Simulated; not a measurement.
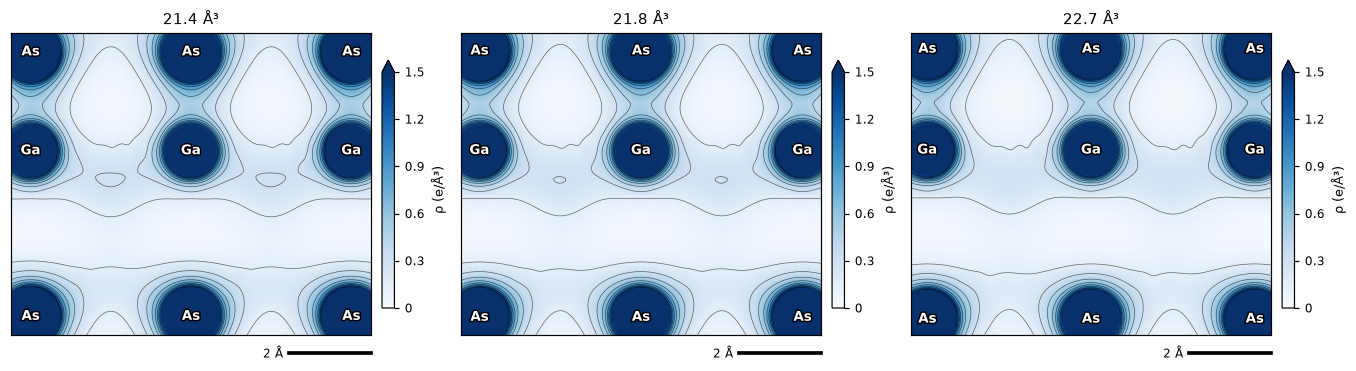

GaAs. The valence charge density (pseudo) of cells scaled evenly to different volumes (given per atom above each panel), on the (010) plane of each (indices in the axes of the cell below), at one length scale and on one colour scale.

A structure from a database of computed crystals, not necessarily the ambient phase.

Computed with Kohn-Sham DFT of a periodic cell, r2SCAN, built-in PAW.

Core electrons are frozen (PAW), and the valence fields are smoothed inside the atomic spheres.

The largest cell:

```
As Ga
1.0
     4.04614    0.00000    0.00000
    -2.02307    3.50406    0.00000
     0.00000    0.00000    6.67278
As Ga
2 2
Cartesian
  2.0231 1.1680 5.8321
  0.0000 2.3361 2.4958
  2.0231 1.1680 3.3363
  0.0000 2.3361 6.6726
```

| volume (Å³/atom) | Ga–As contact in the plane (Å) | ρ at its midpoint (e/Å³) | pressure (GPa) | gap on the mesh (eV) | 
| --- | --- | --- | --- | --- |
| 21.38 | 2.413 | 0.519 | 5.2 | 1.25 | 
| 21.83 | 2.430 | 0.505 | 3.2 | 1.19 | 
| 22.74 | 2.463 | 0.478 | 0.0 | 0.97 | 
| 23.20 | 2.480 | ? | ? | ? | 
| 23.65 | 2.496 | 0.459 | −2.6 | 0.66 | 

Question: What values belong in the row with question marks?

Answer: Over the known rows ln ρ falls by 1.49 per Å of Ga–As distance (a least-squares line), which gives 0.469 e/Å³ at 2.480 Å; the calculation gives 0.471 e/Å³. For the pressure, a straight line in volume between the neighbouring rows gives −1.3 GPa; the calculation gives −1.4. For the gap on the mesh, a straight line in volume between the neighbouring rows gives 0.81 eV; the calculation gives 0.81.

Run times: 5 timed runs behind this (r2SCAN single point; inputs of 4 atoms) took 15 to 21 s of wall time each (median 18 s), on one thread of Intel Xeon at 2.3 GHz. Launch command: `dft run input.yaml --threads 1 --pin off --max-ram 3584MiB --backend cpu --events-out ev --progress --plain --runs-dir out`. The hosts were shared, so the times are rough. The program was a development build.
